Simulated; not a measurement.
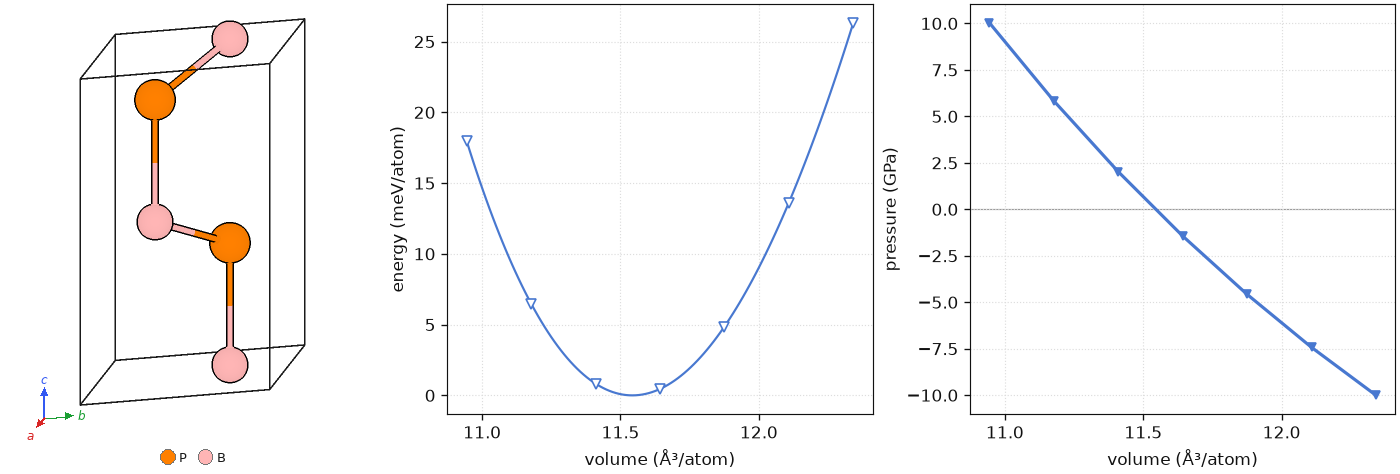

Plotted: energy and pressure against volume for BP, space group P6_3mc (No. 186). The conventional cell is drawn beside the plot.

The given structure:
```xyz
4
Lattice="3.1883 0.0000 0.0000 -1.5942 2.7612 0.0000 0.0000 0.0000 5.2901" Properties=species:S:1:pos:R:3 pbc="T T T"
P     0.0000    1.8408    1.9816
P     1.5942    0.9204    4.6267
B     0.0000    1.8408    0.0022
B     1.5942    0.9204    2.6472
```

How it was computed, with an electronic-structure code: plane-wave DFT, no spin polarisation; energies at scaled volumes of the given cell, shape and fractions fixed, counted from the fit's minimum, third-order Birch-Murnaghan fit. Level: PBEsol.

k mesh 10×10×5; occupations Fermi–Dirac; smearing width 0.05 eV; potentials built-in PAW; wave cutoff 420 eV; density cutoff 1680 eV.

What equilibrium volume and bulk modulus follow from the curve?

A third-order Birch–Murnaghan fit gives V0 = 11.54 Å³/atom, B0 = 170 GPa and B′ = 3.8.

Read off the course of the pressure.

It falls from 10.03 GPa at volume 10.94 Å³/atom to −10.01 GPa at 12.34 Å³/atom, and changes sign near 11.55 Å³/atom.

Note: the atomic fractions, and in a volume scan the shape, are frozen while scaling, which makes layered, chain and framework solids too stiff.

A run of the PBEsol equation of state behind this (4 atoms in its input) took 14 s of wall time on one thread of Intel Xeon at 2.3 GHz. The host was shared, and the program was a development build.
